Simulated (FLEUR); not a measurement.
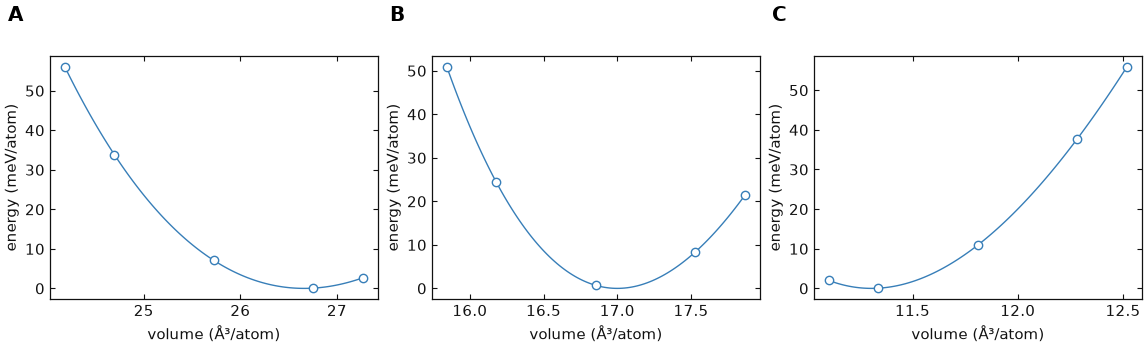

Each panel shows the energy against volume for one of these solids: Au, Fm-3m (No. 225); Cu, Fm-3m (No. 225); SnSe₂, P-3m1 (No. 164).

Calculation (FLEUR MaX-R8.1 (later development tree)): all-electron LAPW DFT, no spin polarisation; energies at scaled volumes of the given cell, shape and fractions fixed, counted from the fit's minimum, third-order Birch-Murnaghan fit. Level: PBEsol.

### Which panel belongs to which solid?

A is SnSe₂ (energy from 0.06 meV/atom to 56.09 meV/atom, V0 26.66 Å³/atom, B0 64.6 GPa); B is Au (energy from 0.67 meV/atom to 50.95 meV/atom, V0 17 Å³/atom, B0 175 GPa); C is Cu (energy from 0.05 meV/atom to 55.94 meV/atom, V0 11.3 Å³/atom, B0 170 GPa).

For Au, limits of the calculation: spin-orbit coupling left out, heavy elements.

For SnSe₂, limits of the calculation: shape and atomic fractions are frozen while scaling, which makes layered, chain and framework solids too stiff.
